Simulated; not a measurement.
# From CdTe to AlAs

System: CdTe (F-43m, 2 atoms in the cell).
Method of the first run: DFT PBEsol, scalar-relativistic, plane waves, PAW, no spin polarisation.
System of the second run: AlAs (F-43m, 2 atoms in the cell).

On the first run: The structure was made by swapping elements on the sites of another compound; it need not be a known phase. On the second run: The structure was made by swapping elements on the sites of another compound; it need not be a known phase. It belongs to a series of runs on one base structure; here: band edges sought over the zone. Text and figures count atoms from 1; the logs count them from 0 in places.

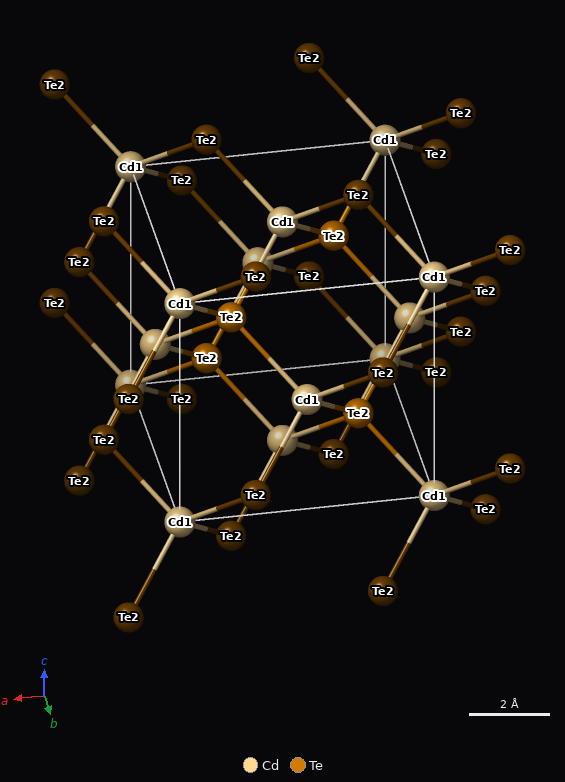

Fig. 1: The structure as given in the input (ball-and-stick view of the cell 4 times as large as that of the calculation, set on its symmetry axes, seen at an oblique angle; neighbours outside the cell are drawn fainter; atoms are numbered from 1 in the order of the input). Near neighbours in the crystal (not all of them lie inside the picture): Cd has 4 Te at 2.81 Å; Te has 4 Cd at 2.81 Å.

Input, the first run:
```yaml
crystal:
  lattice:
    - [0.0, 3.2449493562, 3.2449493562]
    - [3.2449493562, 0.0, 3.2449493562]
    - [3.2449493562, 3.2449493562, 0.0]
  atoms:
    - { symbol: Cd, position: [0.0, 0.0, 0.0] }
    - { symbol: Te, position: [0.25, 0.25, 0.25] }
basis:
  ecutwfc: 420
kpoints:
  mp_grid: { grid: [10, 10, 10] }
  band_path: { path: [VBM, CBM], npoints: 2 }
hamiltonian:
  xc: pbesol
scf:
  occupations: { method: gaussian, width: 0.02 }
output:
  forces: true
  stress: true
  eigenvalues: true
checkpoint:
  read: start.run
  write: ck
  compress: false
  write_wavefunctions: false
  write_every: 100000
```

Launched with:
```bash
dft run input.yaml --threads 1 --pin off --max-ram 2560MiB --backend cpu --events-out ev --progress --plain --runs-dir out
```

Hardware: 1 thread of Intel Xeon (Sapphire Rapids), 64 GiB of memory available, shared host.

Output, shortened to warnings, some set-up lines, iterations and results (the first run):
```
Basis set: ecut = 420 eV, 1363 PW (Γ), exchange–correlation on 64×64×64 points (8 copies of the dense FFT grid, shifted against one another)
Symmetry: 24 space group operations
k-points: 47 of 1000 (time reversal used)
Initial density: read from a saved state, or passed on in memory by an earlier SCF of this step, an earlier step, the calling program or the single point that the run made first
[...]
SCF iter   1: F=—  HF=-15086.344025 eV  |F-HF|=—  |Δ(HF+E_count)|=         —  Δρ=6.49e-7  dr2=1.80e-10  ethr=9.67e-8  ⟨swp⟩=3.9  Hψ=7717  notcnv=0
SCF iter   2: F=-15086.344025 eV  HF=-15086.344025 eV  |F-HF|=1.00e-10  |Δ(HF+E_count)|=   1.45e-7  Δρ=5.22e-7  dr2=1.16e-10  ethr=1.00e-12  ⟨swp⟩=6.5  Hψ=4561  notcnv=0
SCF 1 converged in 2 iterations: F = -15086.344025 eV  dr2 = 1.16e-10
NSCF: frozen V_eff on 16 k-points
NSCF: frozen V_eff on 16 k-points
NSCF: frozen V_eff on 7 k-points
NSCF: frozen V_eff on 2 k-points
NSCF: frozen V_eff on 2 k-points
NSCF: frozen V_eff on 2 k-points
NSCF: frozen V_eff on 2 k-points
NSCF: frozen V_eff on 2 k-points
NSCF: frozen V_eff on 2 k-points
NSCF: frozen V_eff on 3 k-points
SCF converged after 2 iterations
Free energy (F): -15086.344025 eV
Harris-Foulkes:  -15086.344025 eV  (|F-HF|=1.00e-10)
Internal energy: -15086.344025 eV  (E = F + TS)
E sigma→0 (E₀):  -15086.344025 eV
Fermi energy:    7.586092 eV
--- Per-component energies (eV) ---
  E_band       = -795.292121
  E_kinetic    = 685.720599
  E_local      = -5431.644001  (includes V_loc(G=0)·N_el)
  E_nonlocal   = -271.211834
  E_hartree    = 2733.623627
  E_xc         = -298.584179
  E_vxc        = -324.914911  (∫ρ·V_xc dr)
  E_paw        = -8598.907374  (= ΣΔE_a)
  E_vpaw       = -920.489780  (= ΣTr[D̂ρ^β])
  E_aug_tail   = -0.000162  (compensation charges beyond the density's cutoff)
  E_ewald      = -3906.057475
  E_core_change = 0.716775  (= ΣΔE_core)
  E_smearing   = -0.000000  (= −TS)
  E_closure    = -0.000000  (closes the sum)
  Σ components = -15086.344025   (vs F -15086.344025, Δ=0.00e0)
--- Forces (eV/Å), atoms counted from 1 ---
  atom   1  Cd     0.00000000     0.00000000     0.00000000
  atom   2  Te    -0.00000000    -0.00000000     0.00000000
  max |Σ_I F_I| component: 1.57e-16 eV/Å
--- Stress (GPa, compression-positive) ---
       -0.013516       0.000000      -0.000000
       -0.000000      -0.013516       0.000000
       -0.000000       0.000000      -0.013516
  P = ⅓ Tr σ = -0.0135 GPa (-0.135 kbar)
```

For the second run the input was changed thus:
```diff
-    - [0.0, 3.2449493562, 3.2449493562]
-    - [3.2449493562, 0.0, 3.2449493562]
-    - [3.2449493562, 3.2449493562, 0.0]
+    - [0.0, 2.8370276255, 2.8370276255]
+    - [2.8370276255, 0.0, 2.8370276255]
+    - [2.8370276255, 2.8370276255, 0.0]
-    - { symbol: Cd, position: [0.0, 0.0, 0.0] }
-    - { symbol: Te, position: [0.25, 0.25, 0.25] }
+    - { symbol: Al, position: [0.0, 0.0, 0.0] }
+    - { symbol: As, position: [0.25, 0.25, 0.25] }
-  mp_grid: { grid: [10, 10, 10] }
+  mp_grid: { grid: [8, 8, 8] }
```

Predict how the results change.

The total energies belong to different systems, so their difference says nothing on which is more stable or more accurate. The gap on the mesh goes from 0.65 to 1.34 eV. The volume per atom goes from 34.17 to 22.83 Å³. The irreducible k-points go from 47 to 29. The plane waves at Γ go from 1363 to 893. On the same kind of shared host the second run took about 0.44 times as long.

Output, shortened to warnings, some set-up lines, iterations and results (the second run):
```
Basis set: ecut = 420 eV, 893 PW (Γ), exchange–correlation on 54×54×54 points (8 copies of the dense FFT grid, shifted against one another)
Symmetry: 24 space group operations
k-points: 29 of 512 (time reversal used)
Initial density: read from a saved state, or passed on in memory by an earlier SCF of this step, an earlier step, the calling program or the single point that the run made first
[...]
SCF iter   1: F=—  HF=-5338.442106 eV  |F-HF|=—  |Δ(HF+E_count)|=         —  Δρ=6.12e-7  dr2=1.65e-10  ethr=1.41e-7  ⟨swp⟩=2.7  Hψ=3248  notcnv=0
SCF iter   2: F=-5338.442106 eV  HF=-5338.442106 eV  |F-HF|=9.09e-11  |Δ(HF+E_count)|=   1.91e-8  Δρ=4.43e-7  dr2=1.19e-10  ethr=1.00e-12  ⟨swp⟩=5.1  Hψ=1520  notcnv=0
SCF 1 converged in 2 iterations: F = -5338.442106 eV  dr2 = 1.19e-10
NSCF: frozen V_eff on 16 k-points
NSCF: frozen V_eff on 16 k-points
NSCF: frozen V_eff on 16 k-points
NSCF: frozen V_eff on 13 k-points
NSCF: frozen V_eff on 5 k-points
NSCF: frozen V_eff on 11 k-points
NSCF: frozen V_eff on 9 k-points
NSCF: frozen V_eff on 5 k-points
NSCF: frozen V_eff on 11 k-points
NSCF: frozen V_eff on 4 k-points
NSCF: frozen V_eff on 6 k-points
NSCF: frozen V_eff on 4 k-points
NSCF: frozen V_eff on 6 k-points
NSCF: frozen V_eff on 4 k-points
NSCF: frozen V_eff on 6 k-points
NSCF: frozen V_eff on 4 k-points
NSCF: frozen V_eff on 4 k-points
NSCF: frozen V_eff on 2 k-points
NSCF: frozen V_eff on 3 k-points
SCF converged after 2 iterations
Free energy (F): -5338.442106 eV
Harris-Foulkes:  -5338.442106 eV  (|F-HF|=9.09e-11)
Internal energy: -5338.442106 eV  (E = F + TS)
E sigma→0 (E₀):  -5338.442106 eV
Fermi energy:    6.867761 eV
--- Per-component energies (eV) ---
  E_band       = -269.751675
  E_kinetic    = 126.541714
  E_local      = -2121.414833  (includes V_loc(G=0)·N_el)
  E_nonlocal   = -657.650995
  E_hartree    = 1132.212684
  E_xc         = -117.933593
  E_vxc        = -108.273676  (∫ρ·V_xc dr)
  E_paw        = -2248.248768  (= ΣΔE_a)
  E_vpaw       = 226.620356  (= ΣTr[D̂ρ^β])
  E_aug_tail   = 0.000005  (compensation charges beyond the density's cutoff)
  E_ewald      = -1452.933889
  E_core_change = 0.985568  (= ΣΔE_core)
  E_smearing   = -0.000000  (= −TS)
  E_closure    = 0.000000  (closes the sum)
  Σ components = -5338.442106   (vs F -5338.442106, Δ=0.00e0)
--- Forces (eV/Å), atoms counted from 1 ---
  atom   1  Al     0.00000000    -0.00000000     0.00000000
  atom   2  As    -0.00000000    -0.00000000    -0.00000000
  max |Σ_I F_I| component: 1.75e-16 eV/Å
--- Stress (GPa, compression-positive) ---
        0.023584       0.000000       0.000000
        0.000000       0.023584       0.000000
       -0.000000       0.000000       0.023584
  P = ⅓ Tr σ = 0.0236 GPa (0.236 kbar)
```

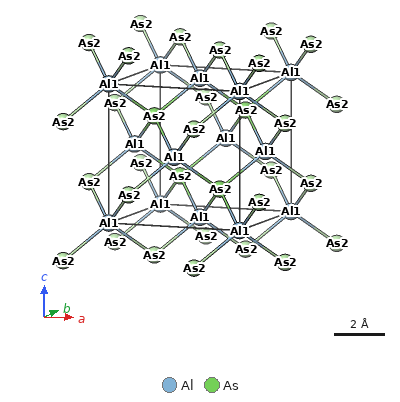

Fig. 2: The input structure of the second run (ball-and-stick view of the cell 4 times as large as that of the calculation, set on its symmetry axes, seen slightly off an axis; neighbours outside the cell are drawn fainter; atoms are numbered from 1 in the order of the input).

The two runs side by side:

| quantity | the first run | the second run |
| --- | --- | --- |
| outcome | converged | converged |
| free energy per atom (eV) | −7543.1720 | −2669.2211 |
| gap on the mesh (eV) | 0.65 | 1.34 |
| pressure (GPa) | −0.01 | 0.02 |
| volume per atom (Å³) | 34.17 | 22.83 |
| largest force (eV/Å) | 0.000 | 0.000 |
| irreducible k-points | 47 | 29 |
| plane waves at Γ | 1363 | 893 |
| wall time (shared host) | 8.6 s | 3.8 s |
